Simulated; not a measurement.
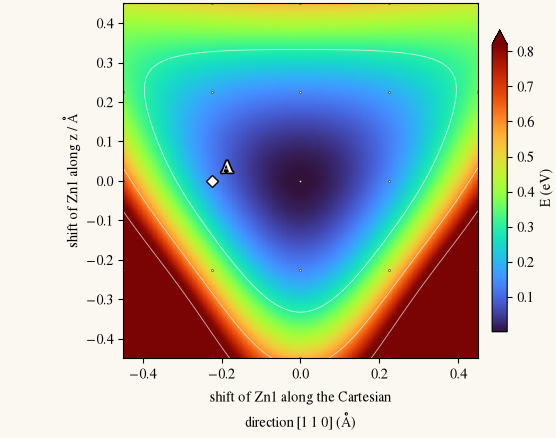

ZnS (F-43m, No. 216; 2 atoms in the cell). Atom Zn1 is moved over a plane while all other atoms and the cell stay fixed (its periodic images move with it) (x, y and z along the cube axes). The first coordinate is: shift of Zn1 along the Cartesian direction [1 1 0]; the second: shift of Zn1 along z. The scan uses a 5 × 5 grid; 13 points were computed and 12 follow by symmetry. Points are written as (first, second). All energies are given in eV per cell relative to the lowest grid point. The reference cell is the one listed in the database, not relaxed at this level. Theory: DFT PBE, scalar-relativistic, plane waves, PAW. Settings: cutoff 420 eV, k-mesh 10×10×10, gaussian smearing 0.05 eV, no spin polarisation.

The picture shows a smooth colour map with a few white contour lines, dots at the grid points, one colour for all values above the top of the scale, the point A. Between grid points the surface is interpolated.

Is A at rest? If not, where is it pushed?

A, at (−0.225 Å, 0.000 Å), is not a stationary point. The computed force is 1.5 eV/Å in the plane, pointing up and right in the picture (components 1.4 and 0.6 eV/Å).
